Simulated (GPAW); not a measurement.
System: InTe.

```yaml
crystal:
  lattice:
    - [6.16000, 0.00000, 0.00000]
    - [0.00000, 6.16000, 0.00000]
    - [0.00000, 0.00000, 6.16000]
  atoms:
    - { symbol: Te, position: [0.50000, 0.00000, 0.00000] }
    - { symbol: Te, position: [0.00000, 0.50000, 0.00000] }
    - { symbol: Te, position: [0.00000, 0.00000, 0.50000] }
    - { symbol: Te, position: [0.50000, 0.50000, 0.50000] }
    - { symbol: In, position: [0.00000, 0.00000, 0.00000] }
    - { symbol: In, position: [0.50000, 0.50000, 0.00000] }
    - { symbol: In, position: [0.50000, 0.00000, 0.50000] }
    - { symbol: In, position: [0.00000, 0.50000, 0.50000] }
```

Space group Fm-3m; computed pressure about 3 GPa in this cell.

Method: GPAW Kohn-Sham DFT of a periodic cell, RPBE, GPAW PAW data sets (gpaw-data 1.2.1), other valence (GPAW 26.7.0).

Predict the valence pseudo-density and electron localisation function between the atoms.

In–Te (3.08 Å): ρ at the midpoint is about 0.24 e/Å³; the ELF peaks at about 0.65 in the valence shell of Te, 1.3 Å from its nucleus, and drops to about 0.20 between the two atoms.

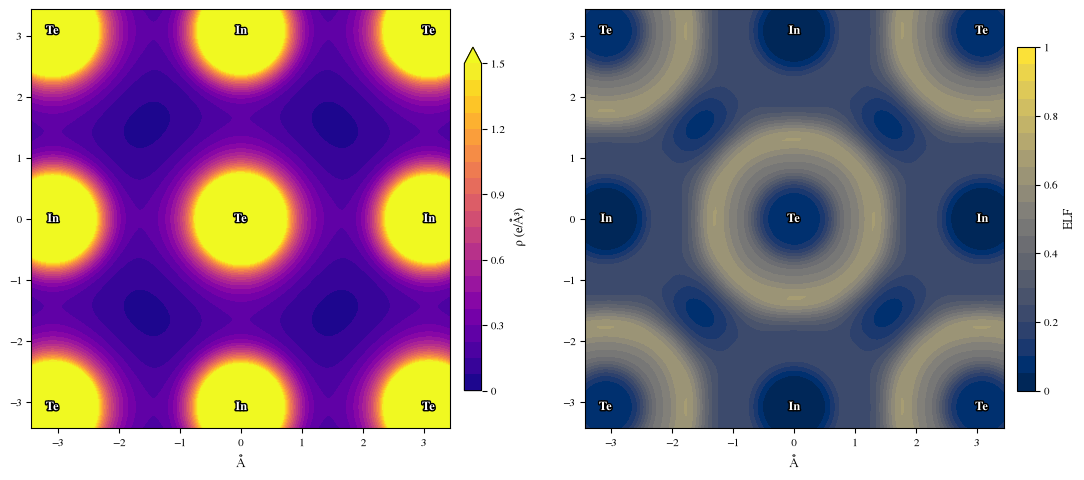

Computed valence pseudo-density and electron localisation function on the (100) plane of the conventional cell, in this order. 

The density is the valence pseudo-density of a PAW calculation; it isn't the true density close to the nuclei.

Run time: a run of the GPAW calculation behind this (2 atoms in its input) took 9.5 s (wall time) on one thread of Intel Xeon Platinum 8223CL (Skylake/Cascade Lake). The host was shared, so the time is rough.
